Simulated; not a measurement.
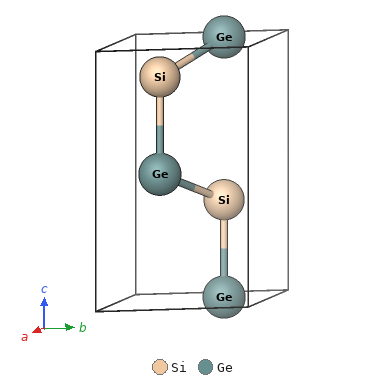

System: SiGe, space group P6_3mc (No. 186). The picture shows the cell.

Starting cell:
```yaml
crystal:
  lattice:
    - [3.90445, 0.00000, 0.00000]
    - [-1.95223, 3.38135, 0.00000]
    - [0.00000, 0.00000, 6.45078]
  atoms:
    - { symbol: Si, position: [0.66667, 0.33333, 0.87461] }
    - { symbol: Si, position: [0.33333, 0.66667, 0.37461] }
    - { symbol: Ge, position: [0.66667, 0.33333, 0.50039] }
    - { symbol: Ge, position: [0.33333, 0.66667, 0.00039] }
```

Method: all atoms of one element of a crystal moved along a line, all else fixed, by plane-wave density functional theory with PAW datasets, free energies less that of the undisturbed cell; scalar-relativistic. Level: PBEsol, no spin polarisation.

- wave cutoff: 420 eV
- k mesh: 12×12×6
- occupations: Gaussian
- smearing width: 0.03 eV
- k shift: (0, 0, 0) (mesh steps)
- start: as given
- moved element: Si
- direction: (0, 0, 1) (Cartesian unit vector)

Describe the result: the energy change and force along the direction (sum over moved atoms) against displacement. The displacement takes the values −0.5000, −0.3750, −0.2500, −0.1250, 0.0000, 0.1250, 0.2500, 0.3750, 0.4375, 0.5000 Å.

The energy rises on both sides of the starting structure, which is therefore the lowest of these points. The energy change is 4.55 eV/cell at displacement −0.5000 Å and 1.58 eV/cell at 0.5000 Å; the lowest computed point is at displacement 0.0000 Å (0.00 eV/cell). The force along the direction (sum over moved atoms) goes from 22.4 eV/Å at displacement −0.5000 Å to −3.8 eV/Å at 0.5000 Å, not monotonically, with a low of −4.2 eV/Å at 0.3750 Å, and changes sign near 0.00 Å. The harmonic force constant k (E = k x²/2 near the start) is 24 eV/Å².

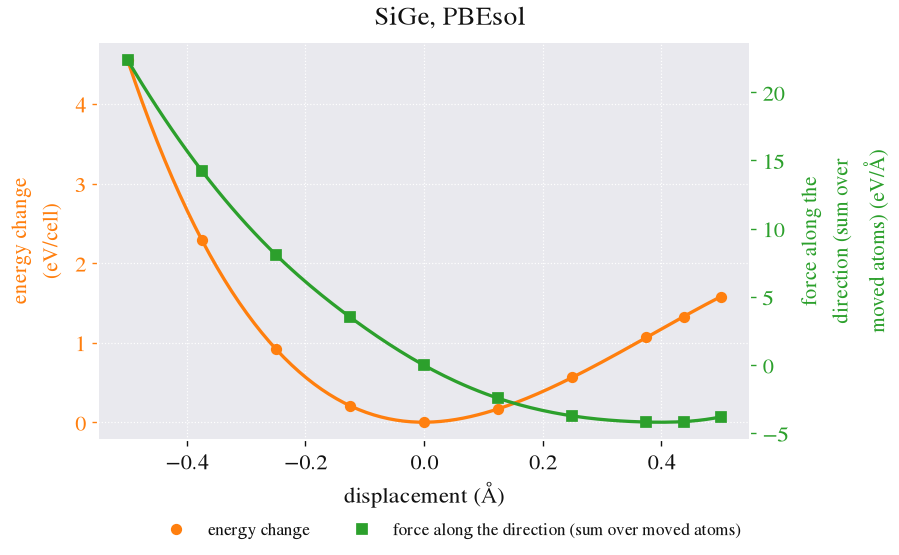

Caveats: gap closes along the scan on a mesh chosen for the insulator; narrow smearing for a metal; reference crystal is not relaxed.

Cost: 10 of the runs behind this (PBEsol single point; inputs of 4 atoms) took 13 to 31 s of wall time each (median 23 s), on 1 to 2 threads of Intel Xeon Platinum 8259CL (Skylake/Cascade Lake) or Intel Xeon at 2.5 GHz (Skylake/Cascade Lake). Launch command of the longest: `dft run input.yaml --threads 1 --pin off --max-ram 2560MiB --backend cpu --events-out ev --progress --plain --runs-dir out`. The hosts were shared, and the program was a development build.
